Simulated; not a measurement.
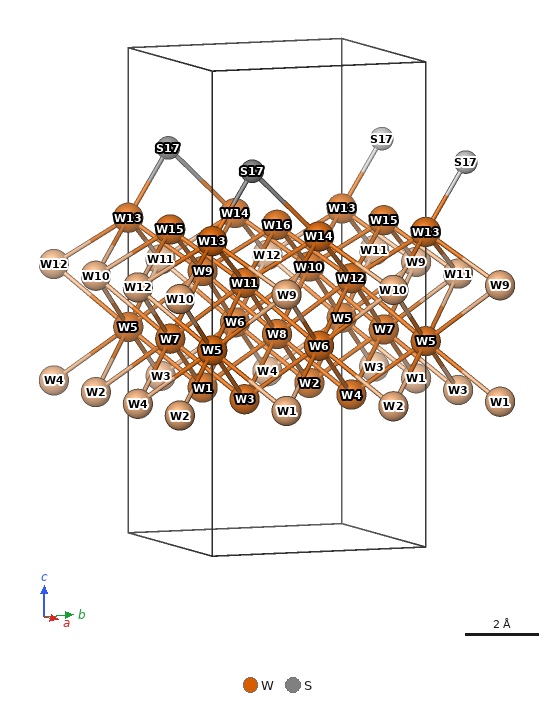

Figure 1. The input geometry (ball-and-stick view of the cell of the calculation, with the vacuum cut short, seen slightly off an axis; neighbours outside the cell are drawn fainter; atoms are numbered from 1 in the order of the input). An atom can appear more than once, as a periodic image. Near neighbours in the periodic cell (some may lie outside the picture): W has 4 W at 2.65 to 2.76 Å; W has 8 W at 2.65 to 2.80 Å; W has 1 S at 2.24 to 2.75 Å and 4 W at 2.65 Å; S has 2 W at 2.24 to 2.75 Å.

Run report: W₁₆S, geometry relaxation (part 1 of 2)

- system: W₁₆S (slab, 17 atoms in the cell)
- method: DFT PBE, scalar-relativistic, plane waves, PAW, PAW set soft_1, no spin polarisation

The structure derives from an entry of the Crystallography Open Database. The input holds or restrains some coordinates. Figures and captions count atoms from 1; the log counts them from 0 in places.

**Input**
```yaml
crystal:
  lattice:
    - [6.367398338, 0.0, 0.0]
    - [0.0, 6.367398338, 0.0]
    - [0.0, 0.0, 20.1425775803]
  atoms:
    - { symbol: W, position: [0.25, 0.25, 0.1985843164] }
    - { symbol: W, position: [0.25, 0.75, 0.1985843164] }
    - { symbol: W, position: [0.75, 0.25, 0.1985843164] }
    - { symbol: W, position: [0.75, 0.75, 0.1985843164] }
    - { symbol: W, position: [0.0, 0.0, 0.2776134068] }
    - { symbol: W, position: [0.0, 0.5, 0.2776134068] }
    - { symbol: W, position: [0.5, 0.0, 0.2776134068] }
    - { symbol: W, position: [0.5, 0.5, 0.2776134068] }
    - { symbol: W, position: [0.25, 0.25, 0.3599451808] }
    - { symbol: W, position: [0.25, 0.75, 0.3599451808] }
    - { symbol: W, position: [0.75, 0.25, 0.3599451808] }
    - { symbol: W, position: [0.75, 0.75, 0.3599451808] }
    - { symbol: W, position: [0.0, 0.0, 0.4290700903] }
    - { symbol: W, position: [0.0, 0.5, 0.4290700903] }
    - { symbol: W, position: [0.5, 0.0, 0.4290700903] }
    - { symbol: W, position: [0.5, 0.5, 0.4290700903] }
    - { symbol: S, position: [0.0, 0.1875, 0.5234541954] }
basis:
  ecutwfc: 420
kpoints:
  mp_grid: { grid: [4, 4, 1] }
hamiltonian:
  xc: pbe
  pseudopotentials: { kind: paw, paw: { folder: soft_1 } }
scf:
  occupations: { method: gaussian, width: 0.1 }
output:
  forces: true
  eigenvalues: true
  write_density: true
  write_potential: true
  elf: true
  volumetric_format: npy
relax:
  adjacent_minimum: "off"
  f_tol: 0.025
  max_steps: 16
  constraints:
    - { sites: [0, 1, 2, 3, 4, 5, 6, 7, 8, 9, 10, 11, 12, 13, 14, 15] }
    - { sites: [16], fix: xy }
efield:
  axis: 3
  dipole_correction: true
  ramp_width: 0.04
```

Run on 4 threads of Intel Xeon @ 2.50GHz (Skylake/Cascade Lake), 32 GiB of memory available, shared host.

Launch command:
```bash
dft run input.yaml --threads 4 --pin off --max-ram 12288MiB --backend cpu --events-out ev --progress --plain --runs-dir out
```

**Output**
```
Engine: dft, x86_64-unknown-linux-gnu
Pseudopotentials: kind: paw
Pseudopotential: W, paw, valence charge 14, recommended cutoff 420 eV (normal), [file]
Pseudopotential: S, paw, valence charge 6, recommended cutoff 420 eV (normal), [file]
Functional definition: PBE
  parameter kappa = 0.804
  parameter beta = 0.06672455060314922
  exchange = pbe_x(kappa = kappa, mu = beta*pi^2/3)
  correlation = pbe_c(beta = beta)
Crystal: 17 atoms, lattice volume = 816.656 Å³
Basis set: ecut = 420 eV, 15975 PW (Γ), exchange–correlation on 90×90×270 points (8 copies of the dense FFT grid, shifted against one another)
Bands: 138, of which v1, the nominal top of the filled ones, is band 115 counted from 1 (114 counted from 0)
Symmetry: 2 space group operations
Space group: Pm (ITA 6), of the structure as read, at distance tolerance 9.3e-5 Å
k-points: 9 of 16 (time reversal used)
Non-local potential: W, projectors of the file, l = 0: 3, l = 1: 2, l = 2: 2, l = 3: 1
Non-local potential: S, projectors of the file, l = 0: 2, l = 1: 2, l = 2: 1
PAW form: soft (Blöchl's): semilocal exchange-correlation on the pseudo side does not see the compensation charge
PAW one-centre angular grid: W, 590 points (default); XC on 64 Gauss nodes
PAW one-centre angular grid: S, 110 points (default); XC on 64 Gauss nodes
Initial density: superposition of atomic densities (neutral atoms: chi_scale 0, normalization atom)
Initial wavefunctions: pseudopotential atomic-orbital guess
Functional: x = pbe(κ = 0.804, μ = 0.2195149727645171), c = pbe(β = 0.06672455060314922)
SCF iter   1: F=—  HF=-167070.819297 eV  |F-HF|=—  |Δ(HF+E_count)|=         —  Δρ=4.73e-2  dr2=1.15e2  ethr=3.10e-3  p=0.000 e·Å  D=4.53e-7 V/Å  ΔV_dip=-0.00 eV  dr2_dipole=8.81e0  V_vac-E_F(+/−)=6.82/6.82 eV  ⟨swp⟩=9.1  Hψ=6107  notcnv=0
efield: sawtooth ramp at fractional position 0.8410 (placed from the atoms, in the widest stretch of the axis that holds none; the zero of the levels goes with the place), width 0.0400; the density the first Hamiltonian is built on has a dipole p = 0.000 e·Å; the dipole correction subtracts the counter field D = 4.53e-7 V/Å, which shifts the + side's vacuum level by -0.00 eV against the − side's; the planar-averaged density in the ramp window peaks in size at 4.9e-7 e/Å³
preconditioner: auto → LDOS  [metal: Δε(μ)=0.037 eV  Ē_g=4.907 eV  σ=0.100 eV  W_gap=0.21  n_scr=146 (ndim 8)  ℏωp=13.1 eV  f_vac=0.548  D(μ)=15.96/eV (n_scr^D=92)  β→1.0]
SCF iter   2: F=—  HF=-167064.328598 eV  |F-HF|=—  |Δ(HF+E_count)|=    6.49e0  Δρ=3.81e-2  dr2=7.50e1  ethr=3.10e-3  p=-0.208 e·Å  D=-4.61e-2 V/Å  ΔV_dip=0.93 eV  dr2_dipole=5.54e-1  V_vac-E_F(+/−)=3.85/2.92 eV  ⟨swp⟩=4.8  Hψ=3102  notcnv=0  defer=127
SCF iter   3: F=—  HF=-167058.300844 eV  |F-HF|=—  |Δ(HF+E_count)|=    6.03e0  Δρ=7.45e-3  dr2=3.43e0  ethr=3.10e-3  p=-0.105 e·Å  D=-2.33e-2 V/Å  ΔV_dip=0.47 eV  dr2_dipole=8.65e-4  V_vac-E_F(+/−)=5.23/4.76 eV  ⟨swp⟩=4.0  Hψ=2728  notcnv=0  defer=105
SCF iter   4: F=—  HF=-167057.987605 eV  |F-HF|=—  |Δ(HF+E_count)|=   3.13e-1  Δρ=2.13e-3  dr2=1.52e-1  ethr=1.49e-3  p=-0.129 e·Å  D=-2.85e-2 V/Å  ΔV_dip=0.57 eV  dr2_dipole=5.05e-3  V_vac-E_F(+/−)=4.91/4.33 eV  ⟨swp⟩=2.8  Hψ=1610  notcnv=0  defer=117
SCF iter   5: F=—  HF=-167057.971539 eV  |F-HF|=—  |Δ(HF+E_count)|=   1.61e-2  Δρ=9.91e-4  dr2=2.19e-2  ethr=6.62e-5  p=-0.126 e·Å  D=-2.79e-2 V/Å  ΔV_dip=0.56 eV  dr2_dipole=5.02e-5  V_vac-E_F(+/−)=4.76/4.20 eV  ⟨swp⟩=3.3  Hψ=2420  notcnv=0  defer=117
SCF iter   6: F=—  HF=-167057.969666 eV  |F-HF|=—  |Δ(HF+E_count)|=   1.87e-3  Δρ=3.44e-4  dr2=3.66e-3  ethr=9.51e-6  p=-0.125 e·Å  D=-2.77e-2 V/Å  ΔV_dip=0.56 eV  dr2_dipole=5.26e-4  V_vac-E_F(+/−)=4.73/4.17 eV  ⟨swp⟩=2.1  Hψ=1783  notcnv=0  defer=117
SCF iter   7: F=—  HF=-167057.969578 eV  |F-HF|=—  |Δ(HF+E_count)|=   8.83e-5  Δρ=1.65e-4  dr2=8.17e-4  ethr=1.59e-6  p=-0.125 e·Å  D=-2.77e-2 V/Å  ΔV_dip=0.56 eV  dr2_dipole=4.76e-5  V_vac-E_F(+/−)=4.72/4.16 eV  ⟨swp⟩=2.2  Hψ=1816  notcnv=0  defer=117
SCF iter   8: F=—  HF=-167057.969643 eV  |F-HF|=—  |Δ(HF+E_count)|=   6.50e-5  Δρ=6.36e-5  dr2=7.61e-5  ethr=3.55e-7  p=-0.124 e·Å  D=-2.74e-2 V/Å  ΔV_dip=0.55 eV  dr2_dipole=8.96e-7  V_vac-E_F(+/−)=4.71/4.16 eV  ⟨swp⟩=2.1  Hψ=1625  notcnv=0  defer=117
SCF iter   9: F=-167057.969632 eV  HF=-167057.969639 eV  |F-HF|=6.81e-6  |Δ(HF+E_count)|=   4.18e-6  Δρ=2.39e-5  dr2=1.26e-5  ethr=6.79e-9  p=-0.124 e·Å  D=-2.74e-2 V/Å  ΔV_dip=0.55 eV  dr2_dipole=1.09e-6  V_vac-E_F(+/−)=4.71/4.16 eV  ⟨swp⟩=27.3  Hψ=15517  notcnv=0
SCF 1 converged in 9 iterations: F = -167057.969632 eV  dr2 = 1.26e-5
  greatest PAW one-centre occupation: 0.999 electrons in one spin orbital (limit 2), on the W atom at site 10 (counted from 0), in its partial waves of l = 0
relax step   1: F+E_penalty+E_count = -167057.96963208 eV  Δ(F+E_penalty+E_count) = +0.000e0 eV  max|allowed force component| = 1.191e-1 eV/Å  Δτ_max = 0.0000 Å  (9 SCF iters, dr2 threshold 1.56e-5 eV, accepted)
Initial density: handed on by an earlier stage of this run
Initial wavefunctions: those handed on with the density
iter 1 solved again at ethr=3.89e-7 eV; its pass at ethr=3.10e-3 eV (dr2=8.95e-4 eV) is discarded
SCF iter   1: F=—  HF=-167057.970442 eV  |F-HF|=—  |Δ(HF+E_count)|=         —  Δρ=2.04e-4  dr2=9.06e-4  ethr=3.89e-7  p=-0.124 e·Å  D=-2.74e-2 V/Å  ΔV_dip=0.55 eV  dr2_dipole=1.01e-4  V_vac-E_F(+/−)=4.71/4.16 eV  ⟨swp⟩=2.7  Hψ=3436  notcnv=0
efield: sawtooth ramp at fractional position 0.8410 (handed on by an earlier solve), width 0.0400; the density the first Hamiltonian is built on has a dipole p = -0.124 e·Å; the dipole correction subtracts the counter field D = -2.74e-2 V/Å, which shifts the + side's vacuum level by +0.55 eV against the − side's; the planar-averaged density in the ramp window peaks in size at 6.5e-6 e/Å³
preconditioner: auto → LDOS  [metal: Δε(μ)=0.003 eV  Ē_g=4.274 eV  σ=0.100 eV  W_gap=0.01  n_scr=146 (ndim 8)  ℏωp=13.1 eV  f_vac=0.556  D(μ)=25.65/eV (n_scr^D=194)  β→1.0]
SCF iter   2: F=—  HF=-167057.970318 eV  |F-HF|=—  |Δ(HF+E_count)|=   1.25e-4  Δρ=9.70e-5  dr2=1.83e-4  ethr=3.89e-7  p=-0.121 e·Å  D=-2.67e-2 V/Å  ΔV_dip=0.54 eV  dr2_dipole=9.62e-6  V_vac-E_F(+/−)=4.69/4.16 eV  ⟨swp⟩=2.8  Hψ=1718  notcnv=0
SCF iter   3: F=—  HF=-167057.970127 eV  |F-HF|=—  |Δ(HF+E_count)|=   1.91e-4  Δρ=4.49e-5  dr2=4.63e-5  ethr=7.97e-8  p=-0.121 e·Å  D=-2.68e-2 V/Å  ΔV_dip=0.54 eV  dr2_dipole=2.92e-9  V_vac-E_F(+/−)=4.70/4.16 eV  ⟨swp⟩=3.0  Hψ=2342  notcnv=0
SCF iter   4: F=—  HF=-167057.970120 eV  |F-HF|=—  |Δ(HF+E_count)|=   7.12e-6  Δρ=1.48e-5  dr2=6.87e-6  ethr=2.01e-8  p=-0.120 e·Å  D=-2.67e-2 V/Å  ΔV_dip=0.54 eV  dr2_dipole=1.02e-7  V_vac-E_F(+/−)=4.69/4.16 eV  ⟨swp⟩=2.3  Hψ=1825  notcnv=0
SCF iter   5: F=—  HF=-167057.970119 eV  |F-HF|=—  |Δ(HF+E_count)|=   4.37e-7  Δρ=7.14e-6  dr2=2.06e-6  ethr=2.99e-9  p=-0.120 e·Å  D=-2.66e-2 V/Å  ΔV_dip=0.54 eV  dr2_dipole=9.01e-8  V_vac-E_F(+/−)=4.69/4.16 eV  ⟨swp⟩=2.7  Hψ=1608  notcnv=0
SCF iter   6: F=-167057.970119 eV  HF=-167057.970119 eV  |F-HF|=3.10e-7  |Δ(HF+E_count)|=   6.05e-9  Δρ=2.66e-6  dr2=3.32e-7  ethr=3.86e-10  p=-0.120 e·Å  D=-2.66e-2 V/Å  ΔV_dip=0.54 eV  dr2_dipole=5.29e-8  V_vac-E_F(+/−)=4.69/4.16 eV  ⟨swp⟩=17.8  Hψ=10960  notcnv=0
SCF 2 converged in 6 iterations: F = -167057.970119 eV  dr2 = 3.32e-7
relax step   2: F+E_penalty+E_count = -167057.97011891 eV  Δ(F+E_penalty+E_count) = -4.868e-4 eV  max|allowed force component| = 1.770e-2 eV/Å  Δτ_max = 0.0095 Å  (6 SCF iters, dr2 threshold 8.87e-7 eV, accepted)
iter 1 solved again at ethr=1.44e-10 eV; its pass at ethr=3.10e-3 eV (dr2=3.32e-7 eV) is discarded
SCF iter   1: F=—  HF=-167057.970141 eV  |F-HF|=—  |Δ(HF+E_count)|=         —  Δρ=2.67e-6  dr2=3.31e-7  ethr=1.44e-10  p=-0.120 e·Å  D=-2.66e-2 V/Å  ΔV_dip=0.54 eV  dr2_dipole=5.25e-8  V_vac-E_F(+/−)=4.69/4.16 eV  ⟨swp⟩=1.0  Hψ=2934  notcnv=0
efield: sawtooth ramp at fractional position 0.8410 (handed on by an earlier solve), width 0.0400; the density the first Hamiltonian is built on has a dipole p = -0.120 e·Å; the dipole correction subtracts the counter field D = -2.66e-2 V/Å, which shifts the + side's vacuum level by +0.54 eV against the − side's; the planar-averaged density in the ramp window peaks in size at 6.4e-6 e/Å³
preconditioner: auto → LDOS  [metal: Δε(μ)=0.002 eV  Ē_g=4.274 eV  σ=0.100 eV  W_gap=0.01  n_scr=146 (ndim 8)  ℏωp=13.1 eV  f_vac=0.556  D(μ)=25.71/eV (n_scr^D=194)  β→1.0]
SCF iter   2: F=-167057.970119 eV  HF=-167057.970119 eV  |F-HF|=5.17e-8  |Δ(HF+E_count)|=   2.15e-5  Δρ=1.73e-6  dr2=7.60e-8  ethr=4.35e-11  p=-0.120 e·Å  D=-2.66e-2 V/Å  ΔV_dip=0.54 eV  dr2_dipole=8.61e-10  V_vac-E_F(+/−)=4.69/4.16 eV  ⟨swp⟩=9.3  Hψ=9311  notcnv=0
SCF 3 converged in 2 iterations: F = -167057.970119 eV  dr2 = 7.60e-8
relax step   3: F+E_penalty+E_count = -167057.97011920 eV  Δ(F+E_penalty+E_count) = -2.838e-7 eV  max|allowed force component| = 1.800e-2 eV/Å  Δτ_max = 0.0000 Å  (2 SCF iters, accepted)
```

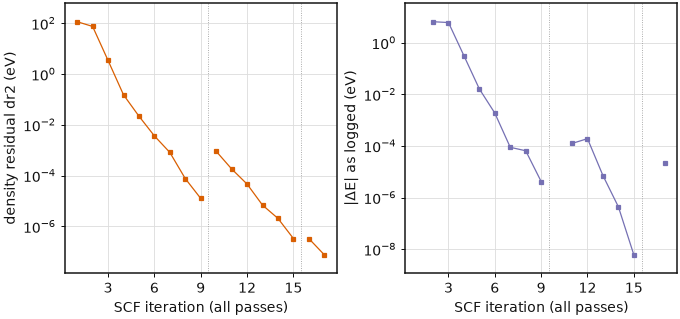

Figure 2. Convergence of the self-consistent field: density residual dr2 and size of the energy change against the SCF iteration. The dotted lines part the SCF passes of the relaxation: geometry steps, rejected trials and re-solves on a re-selected basis. The passes take 9, 6 and 2 iterations.

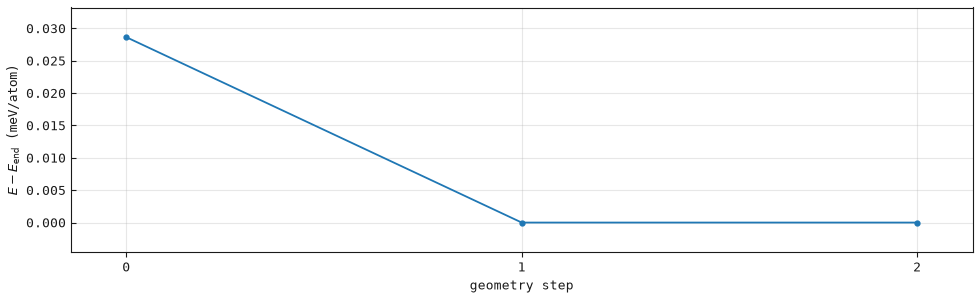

Figure 3. Progress of the restrained relaxation, step by step (the first geometry is step 0 here and step 1 in the log). The energy falls by next to nothing (0.0 meV per atom) in 2 geometry steps. Largest force component left free by the constraints: 0.12 eV/Å at the start, 0.018 eV/Å at the end. S17 moves most: 0.009 Å. W stays in place. The cell doesn't change. Among the contacts that change: W13–S17 2.245 → 2.237 Å, W14–S17 2.752 → 2.746 Å. (Atoms are counted from 1 in the order of the input.)

```
WARN: The output density's exchange-correlation potential varies sharply where the density is thin. Do not read a vacuum level from v_tot or v_xc, or from such a field of the output density. On a cell that repeats whose density bears no net charge and no dipole along the vacuum's axis use v_es (v_loc + v_h of the components); under efield.dipole_correction with no amplitude use v_es + v_field, which holds any external_charges[].barrier, or the levels of the report's work_function block, which leave it out; under a non-zero efield.amplitude the vacuum is tilted and has no level; on a cell that repeats and bears such a dipole with no correction it is tilted too, and efield.dipole_correction with no amplitude gives each side of its ramp a level where efield: is served; in a cell that repeats whose density bears a net charge (total_charge, or a fill off its count) it is curved and has none; of a slab under crystal.periodic whose density bears no net charge use v_es, which has a level on each side, short of where the two are joined; of another it falls or rises all the way out and has none; of a slab beside external_charges read slab_vacuum_level instead, which it has where they leave it neutral. The grid or the basis barely resolves most such structure, and the values can differ between equally converged runs; as a rule a tighter scf.convergence.dr2_threshold does not remove it. Where the density itself ripples (under the LDA too) a higher basis.ecutwfc lessens it. The files hold the spikes' plane waves up to the density's cutoff. Files: v_tot_of_output_density and the like, and their columns of v_z.tsv (output.write_potential); v_xc_of_output_density and the like, and their columns of v_comp_z.tsv (output.write_potential_components). Measured: with its Gaussian average of σ = 0.25 Å subtracted twice, the exchange-correlation potential is over 0.1 eV at 115 of the grid points where the equally averaged density (valence and model cores) is under 1e-3 e/Å³, and 0.264 eV at the most among them, at an averaged density of 4.4e-8 e/Å³. The input density's (outcome.potential() and, of a run that writes arrays, v_tot and v_xc) is over 0.1 eV, so measured, at 7 points of its own thin density, 0.113 eV at the most. See output.write_potential in the manual, Limitations
SCF converged after 2 iterations
Free energy (F): -167057.970119 eV
Harris-Foulkes:  -167057.970119 eV  (|F-HF|=5.17e-8)
Internal energy: -167057.841584 eV  (E = F + TS)
E sigma→0 (E₀):  -167057.905851 eV
Entropy (-TS):   -0.128536 eV (-7.561 meV/atom)
Fermi energy:    4.210733 eV
Dipole field:    D = -0.026619 V/Å  (p = -0.120137 e·Å, saw-weighted, corrected)
Work function:   Φ+ = 4.6918 eV   Φ− = 4.1556 eV
Levels:          The Fermi level and band energies are counted from a zero that moves with the ramp; work functions are not
--- Per-component energies (eV) ---
  E_band       = -5324.640534
  E_kinetic    = 6816.448161
  E_local      = -191488.823537  (includes V_loc(G=0)·N_el)
  E_nonlocal   = -362.288696
  E_hartree    = 93034.294676
  E_xc         = -4343.592945
  E_vxc        = -3745.974636  (∫ρ·V_xc dr)
  E_paw        = -137852.911741  (= ΣΔE_a)
  E_vpaw       = -2607.732469  (= ΣTr[D̂ρ^β])
  E_aug_tail   = 0.002407  (compensation charges beyond the density's cutoff)
  E_efield     = 0.001599  (sawtooth field / dipole correction)
  E_vefield    = -4.846371  (∫n·V_field dr)
  E_ewald      = 67139.028490
  E_smearing   = -0.128536  (= −TS)
  E_closure    = 0.000000  (closes the sum)
  Σ components = -167057.970119   (vs F -167057.970119, Δ=0.00e0)
--- Forces (eV/Å), atoms counted from 1 ---
  atom   1  W      0.01342550     0.00503986     2.13424856
  atom   2  W      0.06422200    -0.02496419     2.10692426
  atom   3  W     -0.01342550     0.00503986     2.13424856
  atom   4  W     -0.06422200    -0.02496419     2.10692426
  atom   5  W      0.00000000    -0.01915663    -2.16990913
  atom   6  W      0.00000000     0.01674705    -2.04550086
  atom   7  W      0.00000000    -0.02078203    -2.10472755
  atom   8  W      0.00000000     0.05974265    -2.35463443
  atom   9  W      0.53266356     0.25362221    -0.69982310
  atom  10  W      0.80736292    -0.37873672    -0.31782907
  atom  11  W     -0.53266356     0.25362221    -0.69982310
  atom  12  W     -0.80736292    -0.37873672    -0.31782907
  atom  13  W      0.00000000     0.04409734     1.37799085
  atom  14  W      0.00000000    -0.62372238     1.33461531
  atom  15  W      0.00000000    -0.05975013    -0.26581037
  atom  16  W      0.00000000    -0.06816249    -0.23694436
  atom  17  S      0.00000000     0.96109357     0.01800095
  max |Σ_I F_I| component: 1.22e-4 eV/Å
--- Band table (eV; the first three rows and the last of 9) ---
```
